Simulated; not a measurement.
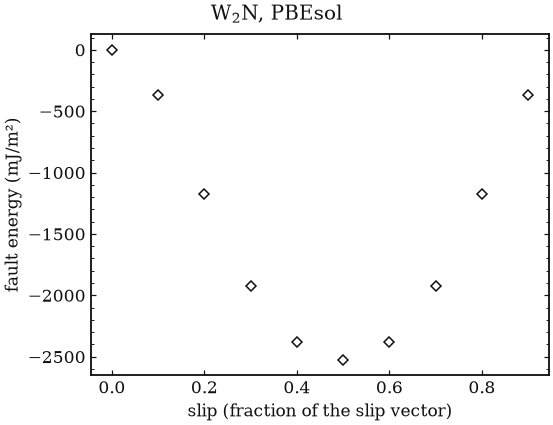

The plot gives the computed fault energy against slip for W₂N, space group P-3m1 (No. 164).

Structure:
```yaml
crystal:
  lattice:
    - [-2.80246, 0.00000, 0.00000]
    - [-1.40123, -2.42701, 0.00000]
    - [0.00000, 0.00000, 17.45168]
  atoms:
    - { symbol: W, position: [0.00000, 0.00000, 0.73588] }
    - { symbol: W, position: [0.00000, 0.00000, 0.58402] }
    - { symbol: W, position: [0.33333, 0.33333, 0.92247] }
    - { symbol: W, position: [0.66667, 0.66667, 0.39743] }
    - { symbol: W, position: [0.33333, 0.33333, 0.07756] }
    - { symbol: W, position: [0.66667, 0.66667, 0.24234] }
    - { symbol: N, position: [0.00000, 0.00000, 0.15995] }
    - { symbol: N, position: [0.33333, 0.33333, 0.81063] }
    - { symbol: N, position: [0.66667, 0.66667, 0.50927] }
```

Computed with an electronic-structure code: rigid slide of a crystal across a plane by tilting cell vector c, one fault a cell, unrelaxed, by plane-wave density functional theory with PAW datasets, free energies less that of the undisturbed cell; scalar-relativistic. Level: PBEsol, no spin polarisation.

| setting | value |
| --- | --- |
| wave cutoff | 420 eV |
| k mesh | 16×16×3 |
| occupations | Gaussian |
| smearing width | 0.15 eV |
| k shift | (0, 0, 0) (mesh steps) |
| start | relaxed |
| height of the cut | 0 (fraction of cell vector c) |
| slip vector | (1, 0) (multiples of cell vectors a and b) |

The points at slip 0.6, 0.7, 0.8 and 0.9 follow from computed ones by symmetry.

From this curve and the settings, what does the calculation give for the shear traction at the same points?

The shear traction goes from 0.00 GPa at slip 0.0 to 24.09 GPa at 0.9, not monotonically, with a low of −30.05 GPa at 0.2 and a high of 30.05 GPa at 0.8.

| slip (fraction of the slip vector) | shear traction (GPa) |
| --- | --- |
| 0.0 | 0.00 |
| 0.1 | −24.09 |
| 0.2 | −30.05 |
| 0.3 | −22.24 |
| 0.4 | −10.39 |
| 0.5 | −0.01 |
| 0.6 | 10.39 |
| 0.7 | 22.24 |
| 0.8 | 30.05 |
| 0.9 | 24.09 |

Note: no spin polarisation, a magnetic state may lie lower.

Cost: 6 of the runs behind this (PBEsol single point; inputs of 9 atoms) needed 13 s to 1.7 min of wall time each (median 75 s), on 2 threads of Intel Xeon Platinum 8488C (Sapphire Rapids). Launch command: `dft run input.yaml --threads 2 --pin off --max-ram 5120MiB --backend cpu --events-out ev --progress --plain --runs-dir out`. The hosts were shared, and the program was a development build.
